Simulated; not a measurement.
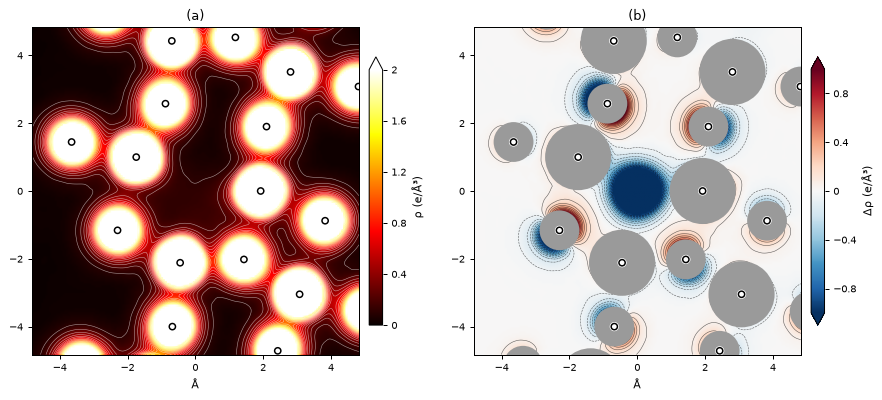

A point defect in TiO2, in a 48-site supercell (relaxed): (a) valence pseudo-density and (b) its difference from the perfect crystal, on a plane through the defect site (centre) and two of its neighbours; periodic copies of the defect may show near the edges. Circles mark nuclei; grey discs cover the cores in (b).

Host space group C2/m; k mesh 2×2×1, Gaussian smearing of 0.05 eV; spin-polarised. The host cell comes from a database of computed structures, not from a measurement. Periodic copies of the defect are only 7.5 Å apart, so its states may overlap. The defect started at one place with small seeded moments; other sites and spin states weren't tried.

All numbers below come from DFT PBE, scalar-relativistic, plane waves, PAW.

### Which defect is it: an oxygen vacancy, interstitial Li or a titanium vacancy?

An oxygen vacancy: the site holds no atom, and the density that its bonds or shells gave is missing. Counted by group (filled d shells left out), the cell holds 6 valence electrons fewer than the perfect one, and no moment.

Run times: 3 timed runs behind this (inputs of 47 to 48 atoms) took 24 s to 8.9 min of wall time each, on 4 threads of Arm Neoverse N1. Launch command: `dft run input.yaml --threads 4 --pin off --max-ram 10240MiB --backend cpu --events-out ev --progress --plain --runs-dir out`. The machines were shared, and the program was a development build.
